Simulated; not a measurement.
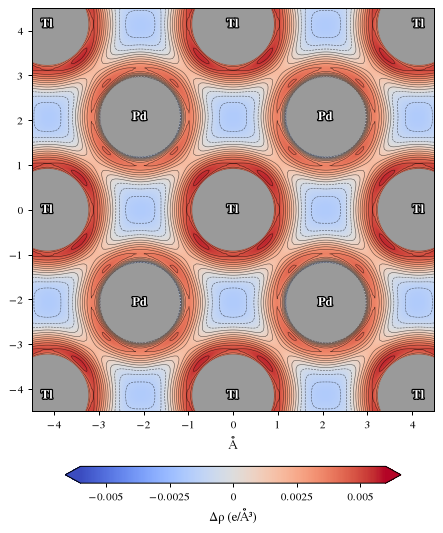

TlPd$_{3}$: difference of two self-consistent densities at the same geometry, ρ(LDA) − ρ(PBE), on the (001) plane of the conventional cell. Grey discs cover the cores, where the PAW densities can't be compared. Cores are masked to 0.9 Å (Tl) and 0.9 Å (Pd).

Space group I4/mmm. Spin-orbit coupling, left out here, splits and shifts the levels of such heavy elements, by tenths of an eV up to several eV.

Both runs: unnamed code, scalar-relativistic, plane waves and PAW, same cutoff, k-points and PAW files (made with PBE).

```
Tl Pd
1.0
     4.14600    0.00000    0.00000
     0.00000    4.14600    0.00000
     0.00000    0.00000    7.49700
Tl Pd
2 6
Direct
  0.00000 0.00000 0.00000
  0.50000 0.50000 0.50000
  0.00000 0.50000 0.25000
  0.50000 0.00000 0.75000
  0.50000 0.00000 0.25000
  0.00000 0.50000 0.75000
  0.50000 0.50000 0.00000
  0.00000 0.00000 0.50000
```

How does the change of level move the electrons?

Against PBE, and outside the masked cores, the largest gain, 0.006 e/Å³, lies 1.0 Å from a thallium nucleus, and the largest loss, 0.002 e/Å³, lies 1.9 Å from a palladium nucleus and 2.1 Å from a thallium one.
- Bader charges are Tl +0.44 and Pd −0.15 e with PBE and Tl +0.43 and Pd −0.14 e with LDA. Among metals such charges hang on how the charge between the atoms is shared out.
- At this volume the pressure is 8 GPa with PBE and −5 GPa with LDA.

Run times: of two timed runs behind this (inputs of 4 atoms), the shorter took 54 s of wall time and the longer 57 s, on one thread of Arm Neoverse N1. Launch command: `dft run input.yaml --threads 1 --pin off --max-ram 2560MiB --backend cpu --events-out ev --progress --plain --runs-dir out`. The hosts were shared, and the program was a development build.
